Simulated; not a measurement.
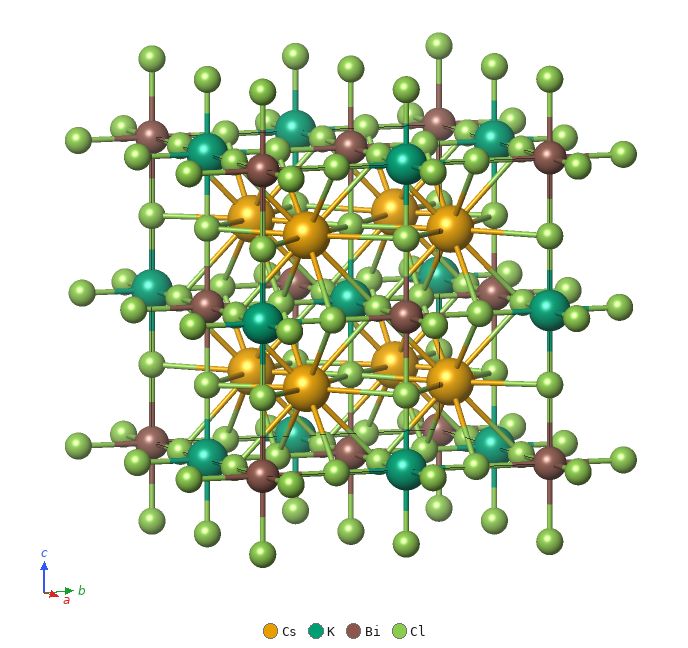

The crystal in a ball-and-stick representation, seen slightly off an axis. The conventional unit cell is outlined; an atom on or near a face, edge or corner is repeated at each equivalent position. Some neighbours outside the box are added.

The composition is Cs2KBiCl6.

**Which prototype does it follow?**

Double perovskite (elpasolite, K₂NaAlF₆ type).

**Describe the environment of the Bi atoms.**

Six Cl in an octahedral arrangement.

**What are the neighbours of Cl?**

Each Cl has four Cs, one K and one Bi in a distorted octahedral arrangement.

Starting structure: a structure based on an entry of the Materials Project. Earlier steps of the study may have refined or changed the cell and positions. It was run through an electronic-structure code as a DFT input.

At this level of theory the cell isn't at rest (forces up to 1.7 eV/Å), so its distances can differ from those at equilibrium, the more so the softer the solid.

Time and hardware: the PBE+D3(BJ) single point behind this (10 atoms in its input) took 1.8 s (wall time) on 2 threads of AMD EPYC 9R45 (Zen 5), with a peak memory of 0.75 GiB. The host was shared, so the time is rough. The program was a development build.
